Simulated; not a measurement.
## A series of single points on TaN

System: TaN (C2, 2 atoms in the cell).
Method: DFT PBEsol, scalar-relativistic, plane waves, PAW, no spin polarisation.

The 7 runs differ only in the geometry, by a strain of the cell at fixed fractional positions. Against run 4, the strain is εxx = −0.01 η, εxz = η and εzz = −0.01 η. The structure derives from an entry of the Crystallography Open Database.

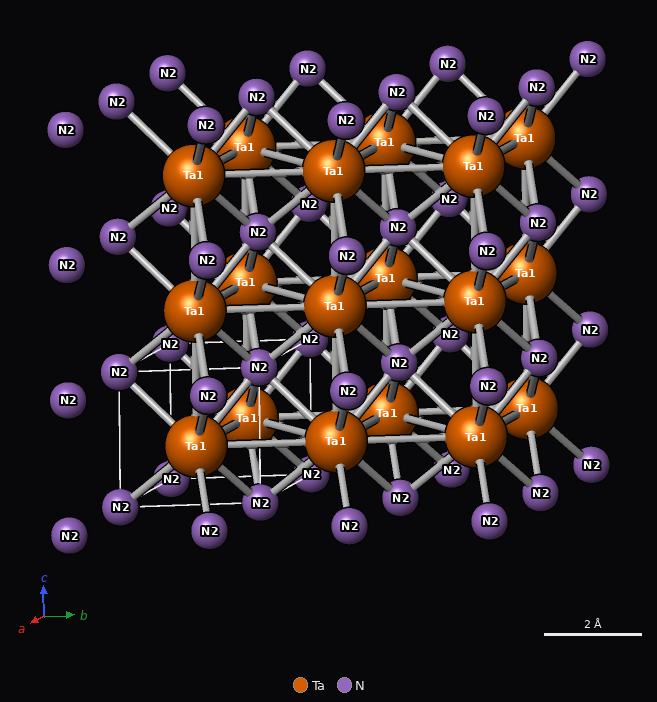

Figure 1. The structure of run 4 (ball-and-stick view of the cell of the calculation, repeated 2 × 3 × 3, seen slightly off an axis; atoms are numbered from 1 in the order of the input). An atom can appear more than once, as a periodic image.

## Input of run 4
```yaml
crystal:
  lattice:
    - [2.9239890447, 0.0, 0.0365498631]
    - [-1.4619945224, 2.5322487931, -0.0182749315]
    - [0.0358840955, 0.0, 2.8707276427]
  atoms:
    - { symbol: Ta, position: [0.3333333333, 0.6666666667, 0.5] }
    - { symbol: "N", position: [0.0, 0.0, 0.0] }
basis:
  ecutwfc: 420
kpoints:
  mp_grid: { grid: [24, 24, 20] }
hamiltonian:
  xc: pbesol
scf:
  occupations: { method: gaussian, width: 0.15 }
output:
  forces: true
  stress: true
  eigenvalues: true
```

Command:
```bash
dft run input.yaml --threads 1 --pin off --max-ram 2560MiB --backend cpu --events-out ev --progress --plain --runs-dir out
```

Lattice vectors (Å) and fractional positions of run 4:
```
   2.923989    0.000000    0.036550
  -1.461995    2.532249   -0.018275
   0.035884    0.000000    2.870728
Ta  0.333333  0.666667  0.500000
N   0.000000  0.000000  0.000000
```

Run 2 differs from it as follows:
```diff
-    - [2.9239890447, 0.0, 0.0365498631]
-    - [-1.4619945224, 2.5322487931, -0.0182749315]
-    - [0.0358840955, 0.0, 2.8707276427]
+    - [2.9239890447, 0.0, -0.0730997261]
+    - [-1.4619945224, 2.5322487931, 0.0365498631]
+    - [-0.0717681911, 0.0, 2.8707276427]
```

## Results, with one run withheld

```csv
run,strain parameter η (%),"free energy per atom, from the lowest run given (meV)",pressure (GPa)
1,−6.2510,83.94,4.20
2,−3.7506,?,?
3,−0.6251,0.00,0.07
4,0.0000,3.97,0.26
5,0.6251,10.60,0.59
6,1.8753,31.86,1.64
7,2.5004,46.51,2.36
```

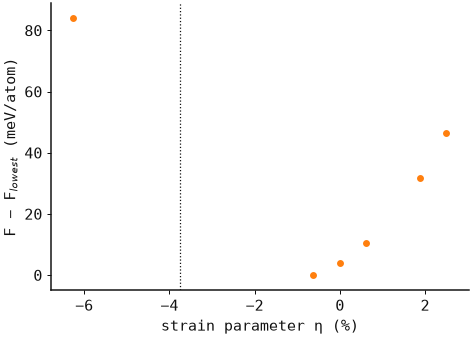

Figure 2. Free energy per atom of the runs given; the dotted line marks run 2.

Fit the runs given and predict run 2.

A cubic polynomial in the coordinate, fitted to the 6 runs given, misses them by at most 0.01 meV per atom. With x = η + 0.3126, it reads F = 1.6515 + 6.3413 x + 3.4101 x² + 0.0014871 x³ (meV per atom). At run 2 it gives 20.10 meV per atom, and the run itself gives 19.89. The fit has its minimum at η = −1.2429 %.

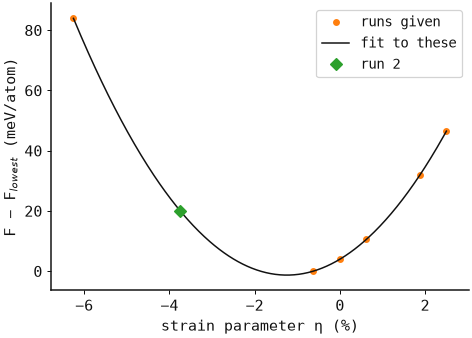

Figure 3. The fit and the withheld run.

## Output, shortened to warnings, some set-up lines, iterations and results (run 2)
```
Basis set: ecut = 420 eV, 405 PW (Γ), exchange–correlation on 40×40×40 points (8 copies of the dense FFT grid, shifted against one another)
Symmetry: 2 space group operations
k-points: 3014 of 11520 (time reversal used)
Initial density: superposition of atomic densities (neutral atoms: chi_scale 0, normalization atom), corrected by the library's trained network
[...]
SCF iter   1: F=—  HF=-10187.614500 eV  |F-HF|=—  |Δ(HF+E_count)|=         —  Δρ=1.75e-2  dr2=6.17e-2  ethr=1.77e-3  ⟨swp⟩=5.2  Hψ=192827  notcnv=0
SCF iter   2: F=—  HF=-10187.607649 eV  |F-HF|=—  |Δ(HF+E_count)|=   6.85e-3  Δρ=1.06e-2  dr2=2.62e-2  ethr=3.43e-4  ⟨swp⟩=1.0  Hψ=63294  notcnv=0
SCF iter   3: F=—  HF=-10187.601883 eV  |F-HF|=—  |Δ(HF+E_count)|=   5.77e-3  Δρ=1.11e-3  dr2=1.53e-4  ethr=1.46e-4  ⟨swp⟩=2.1  Hψ=49433  notcnv=0
SCF iter   4: F=—  HF=-10187.601814 eV  |F-HF|=—  |Δ(HF+E_count)|=   6.93e-5  Δρ=2.26e-4  dr2=6.94e-6  ethr=8.48e-7  ⟨swp⟩=2.0  Hψ=63097  notcnv=0
SCF iter   5: F=—  HF=-10187.601828 eV  |F-HF|=—  |Δ(HF+E_count)|=   1.39e-5  Δρ=1.86e-5  dr2=3.41e-8  ethr=3.86e-8  ⟨swp⟩=2.4  Hψ=55924  notcnv=0
SCF iter   6: F=-10187.601828 eV  HF=-10187.601828 eV  |F-HF|=1.22e-10  |Δ(HF+E_count)|=   1.02e-9  Δρ=3.41e-6  dr2=6.93e-10  ethr=1.89e-10  ⟨swp⟩=2.4  Hψ=147069  notcnv=0
SCF 1 converged in 6 iterations: F = -10187.601828 eV  dr2 = 6.93e-10
SCF converged after 6 iterations
Free energy (F): -10187.601828 eV
Harris-Foulkes:  -10187.601828 eV  (|F-HF|=1.22e-10)
Internal energy: -10187.601006 eV  (E = F + TS)
E sigma→0 (E₀):  -10187.601417 eV
Entropy (-TS):   -0.000821 eV (-0.411 meV/atom)
Fermi energy:    20.379037 eV
--- Per-component energies (eV) ---
  E_band       = -48.877581
  E_kinetic    = 500.155305
  E_local      = -595.679202  (includes V_loc(G=0)·N_el)
  E_nonlocal   = 62.760018
  E_hartree    = 200.605051
  E_xc         = -278.278184
  E_vxc        = -282.153126  (∫ρ·V_xc dr)
  E_paw        = -8395.530835  (= ΣΔE_a)
  E_vpaw       = -135.170554  (= ΣTr[D̂ρ^β])
  E_aug_tail   = 0.000221  (compensation charges beyond the density's cutoff)
  E_ewald      = -1681.875125
  E_core_change = 0.241745  (= ΣΔE_core)
  E_smearing   = -0.000821  (= −TS)
  E_closure    = -0.000000  (closes the sum)
  Σ components = -10187.601828   (vs F -10187.601828, Δ=0.00e0)
--- Forces (eV/Å), atoms counted from 1 ---
  atom   1  Ta     0.00000000    -0.06463095    -0.00000000
  atom   2  N     -0.00000000     0.06463213     0.00000000
  max |Σ_I F_I| component: 1.18e-6 eV/Å
--- Stress (GPa, compression-positive) ---
        1.452947      -0.000000      12.779471
       -0.000000       0.425798       0.000000
       12.779471       0.000000       1.271329
  P = ⅓ Tr σ = 1.0500 GPa (10.500 kbar)
```

Notes: Spin–orbit coupling is left out, which matters for Ta.

Time and hardware: 7 timed runs behind this (PBEsol single point; inputs of 2 atoms) took 34 to 47 s of wall time each (median 34 s), on one thread of Intel Xeon 6975P-C (Granite Rapids). The hosts were shared, so the times are rough. The program was a development build.
